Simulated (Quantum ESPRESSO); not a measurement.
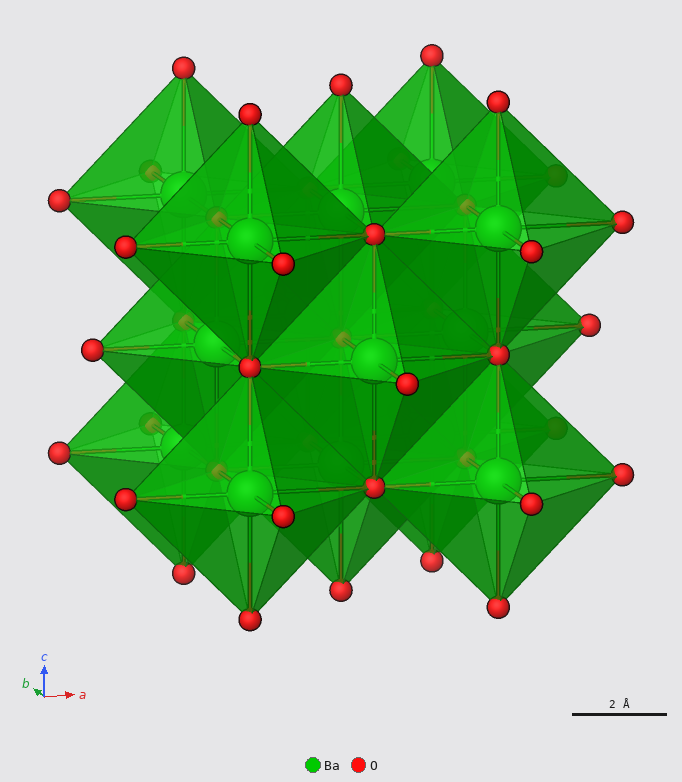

Fig. 1: The structure as given in the input (polyhedral view of the cell 4 times as large as that of the calculation, set on its symmetry axes, seen slightly off an axis; polyhedra are completed across the faces of the cell).

Band-structure run, with input and output: BaO (part 1 of 2)

- system: BaO (2 atoms in the cell)
- method: Kohn-Sham DFT of a periodic cell, PBE, spin-orbit coupling, PseudoDojo 0.4 FR PBE standard, no spin polarisation (Quantum ESPRESSO 7.5)

The structure derives from an entry of the Crystallography Open Database.

### Input
```
&CONTROL
  calculation = 'scf'
  prefix = 'pwscf'
  outdir = './tmp'
  pseudo_dir = './pseudo'
  tprnfor = .true.
  tstress = .true.
  disk_io = 'low'
/
&SYSTEM
  ibrav = 0
  nat = 2
  ntyp = 2
  ecutwfc = 84
  nbnd = 28
  occupations = 'smearing'
  smearing = 'fd'
  degauss = 0.00367493
  noncolin = .true.
  lspinorb = .true.
/
&ELECTRONS
  conv_thr = 4d-10
  electron_maxstep = 120
  mixing_beta = 0.5
/
ATOMIC_SPECIES
Ba   137.3270 Ba.upf
O     15.9990 O.upf
CELL_PARAMETERS bohr
   0.0000000000    5.1967468427    5.1967468427
   5.1967468427    0.0000000000    5.1967468427
   5.1967468427    5.1967468427    0.0000000000
ATOMIC_POSITIONS bohr
Ba     0.0000000000    0.0000000000    0.0000000000
O      5.1967468427    5.1967468427    5.1967468427
K_POINTS automatic
8 8 8 0 0 0
```

### File bands.in
```
&CONTROL
  calculation = 'bands'
  prefix = 'pwscf'
  outdir = './tmp'
  pseudo_dir = './pseudo'
  disk_io = 'low'
  verbosity = 'high'
/
&SYSTEM
  ibrav = 0
  nat = 2
  ntyp = 2
  ecutwfc = 84
  nbnd = 28
  occupations = 'smearing'
  smearing = 'fd'
  degauss = 0.00367493
  noncolin = .true.
  lspinorb = .true.
/
&ELECTRONS
  conv_thr = 1d-08
  electron_maxstep = 120
  mixing_beta = 0.5
  diago_full_acc = .true.
/
ATOMIC_SPECIES
Ba   137.3270 Ba.upf
O     15.9990 O.upf
CELL_PARAMETERS bohr
   0.0000000000    5.1967468427    5.1967468427
   5.1967468427    0.0000000000    5.1967468427
   5.1967468427    5.1967468427    0.0000000000
ATOMIC_POSITIONS bohr
Ba     0.0000000000    0.0000000000    0.0000000000
O      5.1967468427    5.1967468427    5.1967468427
K_POINTS crystal
60
 0.0000000000  0.0000000000  0.0000000000 1
 0.0625000000  0.0000000000  0.0625000000 1
 0.1250000000  0.0000000000  0.1250000000 1
 0.1875000000  0.0000000000  0.1875000000 1
 0.2500000000  0.0000000000  0.2500000000 1
 0.3125000000  0.0000000000  0.3125000000 1
 0.3750000000  0.0000000000  0.3750000000 1
 0.4375000000  0.0000000000  0.4375000000 1
 0.5000000000  0.0000000000  0.5000000000 1
 0.5000000000  0.0625000000  0.5625000000 1
 0.5000000000  0.1250000000  0.6250000000 1
 0.5000000000  0.1875000000  0.6875000000 1
 0.5000000000  0.2500000000  0.7500000000 1
 0.4375000000  0.3125000000  0.7500000000 1
 0.3750000000  0.3750000000  0.7500000000 1
 0.3375000000  0.3375000000  0.6750000000 1
 0.3000000000  0.3000000000  0.6000000000 1
 0.2625000000  0.2625000000  0.5250000000 1
 0.2250000000  0.2250000000  0.4500000000 1
 0.1875000000  0.1875000000  0.3750000000 1
 0.1500000000  0.1500000000  0.3000000000 1
 0.1125000000  0.1125000000  0.2250000000 1
 0.0750000000  0.0750000000  0.1500000000 1
 0.0375000000  0.0375000000  0.0750000000 1
 0.0000000000  0.0000000000  0.0000000000 1
 0.0625000000  0.0625000000  0.0625000000 1
 0.1250000000  0.1250000000  0.1250000000 1
 0.1875000000  0.1875000000  0.1875000000 1
 0.2500000000  0.2500000000  0.2500000000 1
 0.3125000000  0.3125000000  0.3125000000 1
 0.3750000000  0.3750000000  0.3750000000 1
 0.4375000000  0.4375000000  0.4375000000 1
 0.5000000000  0.5000000000  0.5000000000 1
 0.5250000000  0.4500000000  0.5250000000 1
 0.5500000000  0.4000000000  0.5500000000 1
 0.5750000000  0.3500000000  0.5750000000 1
 0.6000000000  0.3000000000  0.6000000000 1
 0.6250000000  0.2500000000  0.6250000000 1
 0.5833333333  0.2500000000  0.6666666667 1
 0.5416666667  0.2500000000  0.7083333333 1
 0.5000000000  0.2500000000  0.7500000000 1
 0.5000000000  0.2857142857  0.7142857143 1
 0.5000000000  0.3214285714  0.6785714286 1
 0.5000000000  0.3571428571  0.6428571429 1
 0.5000000000  0.3928571429  0.6071428571 1
 0.5000000000  0.4285714286  0.5714285714 1
 0.5000000000  0.4642857143  0.5357142857 1
 0.5000000000  0.5000000000  0.5000000000 1
 0.4821428571  0.4821428571  0.5357142857 1
 0.4642857143  0.4642857143  0.5714285714 1
 0.4464285714  0.4464285714  0.6071428571 1
 0.4285714286  0.4285714286  0.6428571429 1
 0.4107142857  0.4107142857  0.6785714286 1
 0.3928571429  0.3928571429  0.7142857143 1
 0.3750000000  0.3750000000  0.7500000000 1
 0.6250000000  0.2500000000  0.6250000000 1
 0.5937500000  0.1875000000  0.5937500000 1
 0.5625000000  0.1250000000  0.5625000000 1
 0.5312500000  0.0625000000  0.5312500000 1
 0.5000000000  0.0000000000  0.5000000000 1
```

Run on 1 thread of Arm Neoverse V1, 24 GiB of memory available, shared host.

Command:
```bash
OMP_NUM_THREADS=1 pw.x -in pw.in > pw.out
OMP_NUM_THREADS=1 pw.x -in bands.in > bands.out
```

### The program's output
```
This program is part of the open-source Quantum ESPRESSO suite
     for quantum simulation of materials; please cite
         "P. Giannozzi et al., J. Phys.:Condens. Matter 21 395502 (2009);
         "P. Giannozzi et al., J. Phys.:Condens. Matter 29 465901 (2017);
         "P. Giannozzi et al., J. Chem. Phys. 152 154105 (2020);
          URL
     in publications or presentations arising from this work. More details at

     Message from routine setup:
     using ibrav=0 with symmetry is DISCOURAGED, use correct ibrav instead

     G-vector sticks info
     --------------------
     sticks:   dense  smooth     PW     G-vecs:    dense   smooth      PW
     Sum        1261    1261    367                29123    29123    4645

     Using Slab Decomposition

     bravais-lattice index     =            0
     lattice parameter (alat)  =       7.3493  a.u.
     unit-cell volume          =     280.6885 (a.u.)^3
     number of atoms/cell      =            2
     number of atomic types    =            2
     number of electrons       =        16.00
     number of Kohn-Sham states=           28
     kinetic-energy cutoff     =      84.0000  Ry
     charge density cutoff     =     336.0000  Ry
     scf convergence threshold =      4.0E-10
     mixing beta               =       0.5000
     number of iterations used =            8  plain     mixing
     Exchange-correlation= PBE
                           (   1   4   3   4   0   0   0)
     Non magnetic calculation with spin-orbit

     celldm(1)=   7.349310  celldm(2)=   0.000000  celldm(3)=   0.000000
     celldm(4)=   0.000000  celldm(5)=   0.000000  celldm(6)=   0.000000

     crystal axes: (cart. coord. in units of alat)
               a(1) = (   0.000000   0.707107   0.707107 )
               a(2) = (   0.707107   0.000000   0.707107 )
               a(3) = (   0.707107   0.707107   0.000000 )

     reciprocal axes: (cart. coord. in units 2 pi/alat)
               b(1) = ( -0.707107  0.707107  0.707107 )
               b(2) = (  0.707107 -0.707107  0.707107 )
               b(3) = (  0.707107  0.707107 -0.707107 )

     PseudoPot. # 1 for Ba read from file:
     Ba.upf
     Pseudo is Norm-conserving + core correction, Zval = 10.0
     Generated using ONCVPSP code by D. R. Hamann
     Using radial grid of 1958 points, 10 beta functions with:
                l(1) =   0
                l(2) =   0
                l(3) =   1
                l(4) =   1
                l(5) =   1
                l(6) =   1
                l(7) =   2
                l(8) =   2
                l(9) =   2
               l(10) =   2

     PseudoPot. # 2 for O  read from file:
     O.upf
     Pseudo is Norm-conserving + core correction, Zval =  6.0
     Generated using ONCVPSP code by D. R. Hamann
     Using radial grid of  936 points,  8 beta functions with:
                l(1) =   0
                l(2) =   0
                l(3) =   1
                l(4) =   1
                l(5) =   1
                l(6) =   1
                l(7) =   2
                l(8) =   2

     atomic species   valence    mass     pseudopotential
     Ba               10.00   137.32700     Ba( 1.00)
     O                 6.00    15.99900     O ( 1.00)

     48 Sym. Ops., with inversion, found

   Cartesian axes

     site n.     atom                  positions (alat units)
         1        Ba     tau(   1) = (   0.0000000   0.0000000   0.0000000  )
         2        O      tau(   2) = (   0.7071068   0.7071068   0.7071068  )

     number of k points=    29  Fermi-Dirac smearing, width (Ry)=  0.0037
                       cart. coord. in units 2pi/alat
        k(    1) = (   0.0000000   0.0000000   0.0000000), wk =   0.0019531
        k(    2) = (   0.0883883   0.0883883  -0.0883883), wk =   0.0156250
        k(    3) = (   0.1767767   0.1767767  -0.1767767), wk =   0.0156250
        k(    4) = (   0.2651650   0.2651650  -0.2651650), wk =   0.0156250
        k(    5) = (  -0.3535534  -0.3535534   0.3535534), wk =   0.0078125
        k(    6) = (   0.1767767   0.0000000   0.0000000), wk =   0.0117188
        k(    7) = (   0.2651650   0.0883883  -0.0883883), wk =   0.0468750
        k(    8) = (   0.3535534   0.1767767  -0.1767767), wk =   0.0468750
        k(    9) = (  -0.2651650  -0.4419417   0.4419417), wk =   0.0468750
        k(   10) = (  -0.1767767  -0.3535534   0.3535534), wk =   0.0468750
        k(   11) = (  -0.0883883  -0.2651650   0.2651650), wk =   0.0468750
        k(   12) = (   0.0000000  -0.1767767   0.1767767), wk =   0.0234375
        k(   13) = (   0.3535534   0.0000000   0.0000000), wk =   0.0117188
        k(   14) = (   0.4419417   0.0883883  -0.0883883), wk =   0.0468750
        k(   15) = (  -0.1767767  -0.5303301   0.5303301), wk =   0.0468750
        k(   16) = (  -0.0883883  -0.4419417   0.4419417), wk =   0.0468750
        k(   17) = (   0.0000000  -0.3535534   0.3535534), wk =   0.0234375
        k(   18) = (   0.5303301  -0.0000000   0.0000000), wk =   0.0117188
        k(   19) = (  -0.0883883  -0.6187184   0.6187184), wk =   0.0468750
        k(   20) = (   0.0000000  -0.5303301   0.5303301), wk =   0.0234375
        k(   21) = (  -0.7071068   0.0000000   0.0000000), wk =   0.0058594
        k(   22) = (   0.3535534   0.1767767   0.0000000), wk =   0.0468750
        k(   23) = (  -0.2651650  -0.4419417   0.6187184), wk =   0.0937500
        k(   24) = (  -0.1767767  -0.3535534   0.5303301), wk =   0.0468750
        k(   25) = (  -0.1767767  -0.5303301   0.7071068), wk =   0.0468750
        k(   26) = (  -0.0883883  -0.4419417   0.6187184), wk =   0.0937500
        k(   27) = (   0.0000000  -0.3535534   0.5303301), wk =   0.0468750
        k(   28) = (  -0.7071068   0.1767767  -0.0000000), wk =   0.0234375
        k(   29) = (  -0.7071068   0.3535534   0.0000000), wk =   0.0117188

     Dense  grid:    29123 G-vectors     FFT dimensions: (  45,  45,  45)

     Initial potential from superposition of free atoms

     starting charge      15.9834, renormalised to      16.0000
     Starting wfcs are   18 randomized atomic wfcs +   10 random wfcs

     Self-consistent Calculation

     iteration #  1     ecut=    84.00 Ry     beta= 0.50
     Davidson diagonalization with overlap
     ethr =  1.00E-02,  avg # of iterations =  7.7

     total energy              =     -89.20978069 Ry
     estimated scf accuracy    <       0.71558732 Ry

     iteration #  2     ecut=    84.00 Ry     beta= 0.50
     Davidson diagonalization with overlap
     ethr =  4.47E-03,  avg # of iterations =  2.1

     total energy              =     -89.32688054 Ry
     estimated scf accuracy    <       0.80057555 Ry

     iteration #  3     ecut=    84.00 Ry     beta= 0.50
     Davidson diagonalization with overlap
     ethr =  4.47E-03,  avg # of iterations =  2.1

     negative rho (up, down):  1.484E-06 0.000E+00

     total energy              =     -89.47776150 Ry
     estimated scf accuracy    <       0.02475905 Ry

     iteration #  4     ecut=    84.00 Ry     beta= 0.50
     Davidson diagonalization with overlap
     ethr =  1.55E-04,  avg # of iterations =  3.1

     total energy              =     -89.47687217 Ry
     estimated scf accuracy    <       0.09577850 Ry

     iteration #  5     ecut=    84.00 Ry     beta= 0.50
     Davidson diagonalization with overlap
     ethr =  1.55E-04,  avg # of iterations =  2.0

     total energy              =     -89.48715212 Ry
     estimated scf accuracy    <       0.00148670 Ry

     iteration #  6     ecut=    84.00 Ry     beta= 0.50
     Davidson diagonalization with overlap
     ethr =  9.29E-06,  avg # of iterations =  2.6

     total energy              =     -89.48734589 Ry
     estimated scf accuracy    <       0.00002668 Ry

     iteration #  7     ecut=    84.00 Ry     beta= 0.50
     Davidson diagonalization with overlap
     ethr =  1.67E-07,  avg # of iterations =  2.8

     total energy              =     -89.48732923 Ry
     estimated scf accuracy    <       0.00006187 Ry

     iteration #  8     ecut=    84.00 Ry     beta= 0.50
     Davidson diagonalization with overlap
     ethr =  1.67E-07,  avg # of iterations =  2.0

     total energy              =     -89.48733669 Ry
     estimated scf accuracy    <       0.00000033 Ry

     iteration #  9     ecut=    84.00 Ry     beta= 0.50
     Davidson diagonalization with overlap
     ethr =  2.05E-09,  avg # of iterations =  2.8

     total energy              =     -89.48733679 Ry
     estimated scf accuracy    <       0.00000001 Ry

     iteration # 10     ecut=    84.00 Ry     beta= 0.50
     Davidson diagonalization with overlap
     ethr =  7.42E-11,  avg # of iterations =  2.2

     total energy              =     -89.48733679 Ry
     estimated scf accuracy    <          1.5E-09 Ry

     iteration # 11     ecut=    84.00 Ry     beta= 0.50
     Davidson diagonalization with overlap
     ethr =  9.40E-12,  avg # of iterations =  1.4

     total energy              =     -89.48733679 Ry
     estimated scf accuracy    <          4.4E-10 Ry
```

The PBE band structure with spin-orbit coupling behind this (2 atoms in its input) needed 4.8 min of wall time on one thread of Arm Neoverse V1. The machine was shared, so the time is rough.
